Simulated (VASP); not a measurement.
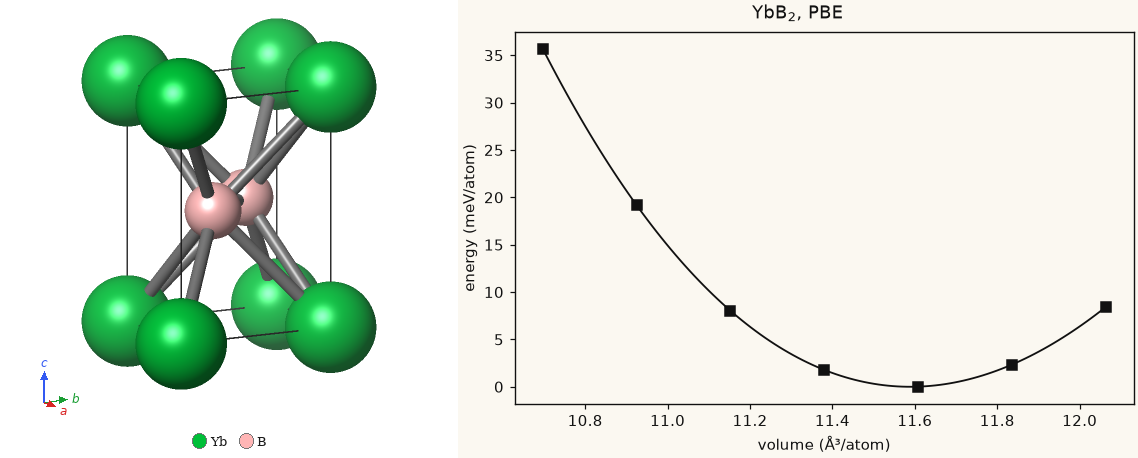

Plotted: energy against volume for YbB₂, space group P6/mmm (No. 191). The conventional cell is drawn beside the plot.

Structure:
```cif
data_structure
_symmetry_space_group_name_H-M 'P 1'
_symmetry_Int_Tables_number 1
_cell_length_a 3.2503
_cell_length_b 3.2503
_cell_length_c 3.7315
_cell_angle_alpha 90.000
_cell_angle_beta 90.000
_cell_angle_gamma 120.000
_cell_volume 34.14
loop_
_atom_site_label
_atom_site_type_symbol
_atom_site_fract_x
_atom_site_fract_y
_atom_site_fract_z
_atom_site_occupancy
Yb1 Yb 0.00000 0.00000 0.00000 1
B1 B 0.66667 0.33333 0.50000 1
B2 B 0.33333 0.66667 0.50000 1
```

How it was computed, with VASP 6.6.1: plane-wave DFT, collinear spins; energies at scaled volumes of the given cell, shape and fractions fixed, counted from the fit's minimum, third-order Birch-Murnaghan fit. Level: PBE, collinear spin.

```csv
setting,value
k mesh,9×9×7
occupations,Fermi–Dirac
smearing width,0.05 eV
potentials,"VASP PAW PBE potentials, recommended"
wave cutoff,520 eV
```

From this curve and the settings, what does the calculation give for the pressure at the same points?

The pressure falls from 13.53 GPa at volume 10.70 Å³/atom to −5.56 GPa at 12.06 Å³/atom, and changes sign near 11.58 Å³/atom.

| volume (Å³/atom) | pressure (GPa) |
| --- | --- |
| 10.70 | 13.53 |
| 10.92 | 9.49 |
| 11.15 | 6.00 |
| 11.38 | 2.70 |
| 11.61 | −0.36 |
| 11.84 | −2.97 |
| 12.06 | −5.56 |

Keep in mind: the atomic fractions, and in a volume scan the shape, are frozen while scaling, which makes layered, chain and framework solids too stiff.

Wall time of the runs with 3 atoms in the input: PBE equation of state (7 runs), 5.3 to 51 min each; PBE single point, 7.2 min. They ran on one MPI rank of Intel Xeon Platinum 8375C (Ice Lake). Launch command: `mpirun -np 1 vasp_std > vasp.out`. Each time covers all that its run computed. The hosts were shared with other jobs.
